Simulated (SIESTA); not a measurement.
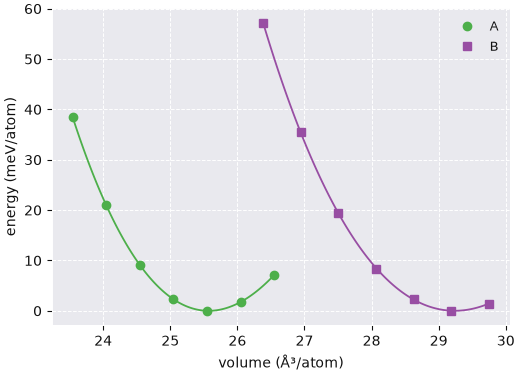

The figure compares two calculations of the energy against volume, each curve from its own zero. The first is for HgS, space group F-43m (No. 216).

The cell holds 2 atoms.

Calculation (SIESTA 5.4.2): DFT in numerical atomic orbitals with pseudopotentials, no spin polarisation; energies at scaled volumes of the given cell, shape and fractions fixed, counted from the fit's minimum, third-order Birch-Murnaghan fit. Level: PBEsol.

- k mesh: 8×8×8
- occupations: Fermi–Dirac
- smearing width: 0.05 eV
- potentials: PseudoDojo 0.4 standard, converted to PSML, two zetas on semicore shells
- program settings: basis DZP, mesh cutoff 800 Ry

In the second, S is replaced by Se on all its sites, which gives HgSe in the same structure.

Q: Which of A and B is the second calculation, and what did the change do?

A: B. The equilibrium volume rises from 25.57 to 29.24 Å³/atom (+14 %) and the bulk modulus falls from 65.6 to 53.4 GPa (−19 %).

For both, limits of the calculation: mulliken charges of long orbitals; short basis over semicore shells; spin-orbit coupling left out, heavy elements; valence orbitals made in semicore potential.

V0 and the bulk modulus come from third-order Birch–Murnaghan fits.

Of two timed runs behind this (PBEsol equation of state; inputs of 2 atoms), the shorter took 2.6 min of wall time and the longer 5.5 min, on one thread of AMD EPYC 7571 or Intel Xeon 6975P-C (Granite Rapids). The hosts were shared, so the times are rough.
